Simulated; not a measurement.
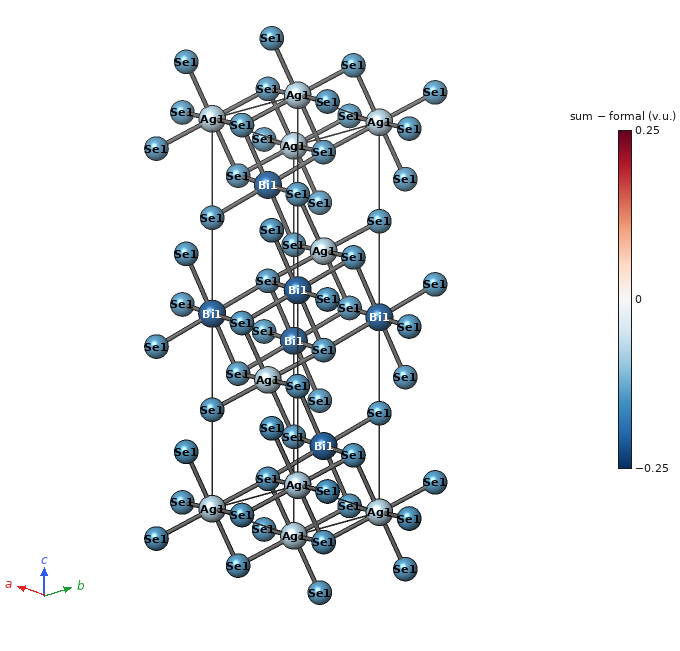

Atoms of AgBiSe2 in space group R-3m coloured by their computed bond-valence sum less the size of their formal valence (view from a free direction).

Bond valence s = exp((R0 − d)/b), R0 fitted to published crystal structures with b = 0.37 Å; R0 in Å: Ag+–Se 2.187; Bi3+–Se 2.679.

Source of the atomic positions: a calculation's input that goes back to an entry of the Crystallography Open Database (an earlier step may have relaxed or displaced it).

```
CELL_PARAMETERS angstrom
4.17369 0.00000 0.00000
-2.08685 3.61452 0.00000
0.00000 0.00000 19.77719
ATOMIC_POSITIONS crystal
Ag 0.00000 0.00000 0.00000
Bi 0.66667 0.33333 0.83333
Se 0.00000 0.00000 0.74619
Se 0.33333 0.66667 0.92048
Ag 0.66667 0.33333 0.33333
Bi 0.33333 0.66667 0.16667
Se 0.66667 0.33333 0.07952
Se 0.00000 0.00000 0.25381
Ag 0.33333 0.66667 0.66667
Bi 0.00000 0.00000 0.50000
Se 0.33333 0.66667 0.41285
Se 0.66667 0.33333 0.58715
```

Site labels: Ag1 at 0.000, 0.000, 0.000; Bi1 at 0.667, 0.333, 0.833; Se1 at 0.000, 0.000, 0.746.

Which site departs most from its formal valence?

Bi1, whose sum is 2.79 against 3: it is underbonded, its bonds being long for the ion.

Give the sums of all sites.

```
site              x, y, z  formal valence  bond-valence sum  difference
 Ag1  0.000, 0.000, 0.000              +1              0.93       -0.07
 Bi1  0.667, 0.333, 0.833              +3              2.79       -0.21
 Se1  0.000, 0.000, 0.746              −2              1.86       -0.14
```

Is the structure strained by this measure?

The global instability index (root mean square of the differences over all atoms) is 0.15 v.u.: moderate strain, common in real structures. The cell was not relaxed for this table, and a volume that is off by a few per cent shifts all sums together.

Timing: the PBE single point behind this (4 atoms in its input) took 2.4 s (wall time) on 4 threads (processor not recorded). Launch command: `dft run input.yaml --threads 4 --pin off --max-ram 3686MiB --backend cpu --events-out ev --progress --plain --runs-dir out`. The program was a development build.
